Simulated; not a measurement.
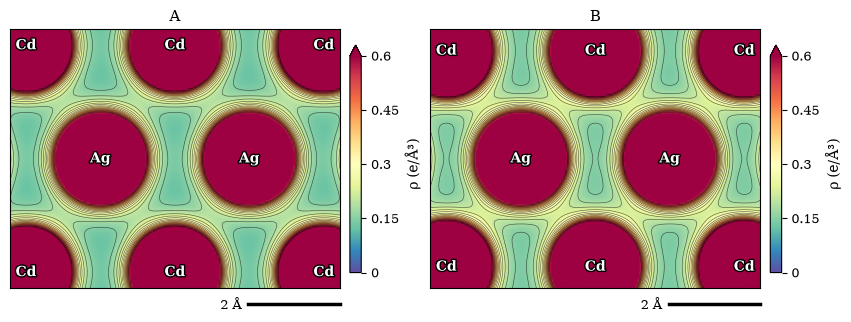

CdAg. The valence electron density of two cells that differ in size and shape, on the (110) plane of each (indices in the axes of the calculation cell), at one length scale and on one colour scale; one has 18.0 and the other 19.8 Å³ an atom.

Space group P4/mmm; computed without spin polarisation.

These are results of an electronic-structure code, DFT PBEsol, scalar-relativistic, plane waves, PAW, not measurements.

The density is the valence pseudo-density of a PAW calculation; it isn't the true density close to the nuclei.

The larger cell:

```
Cd Ag
1.0
     3.49650    0.00000    0.00000
     0.00000    3.49650    0.00000
     0.00000    0.00000    3.24675
Cd Ag
1 1
Direct
  0.50000 0.50000 0.50000
  0.00000 0.00000 0.00000
```

The smaller cell: a = 3.330 Å, b = 3.330 Å, c = 3.247 Å, α = 90.00°, β = 90.00°, γ = 90.00°.

Which panel shows the smaller cell, and what does the compression change?

Panel B is the smaller cell, by 9 % in volume. From the larger cell to the smaller, the shortest Ag–Ag contact goes from 3.25 to 3.25 Å, and the density at its midpoint from 0.14 to 0.15 e/Å³; Cd–Cd goes from 3.25 to 3.25 Å; Cd–Ag goes from 2.96 to 2.86 Å, and the density at its midpoint from 0.19 to 0.23 e/Å³; the pressure goes from −7 to 0.6 GPa.

Of two timed runs behind this (PBEsol single point; inputs of 2 atoms), the shorter took 17 s of wall time and the longer 18 s, on one thread of Arm Neoverse V1. Launch command: `dft run input.yaml --threads 1 --pin off --max-ram 2560MiB --backend cpu --events-out ev --progress --plain --runs-dir out`. The hosts were shared with other jobs. The program was a development build.
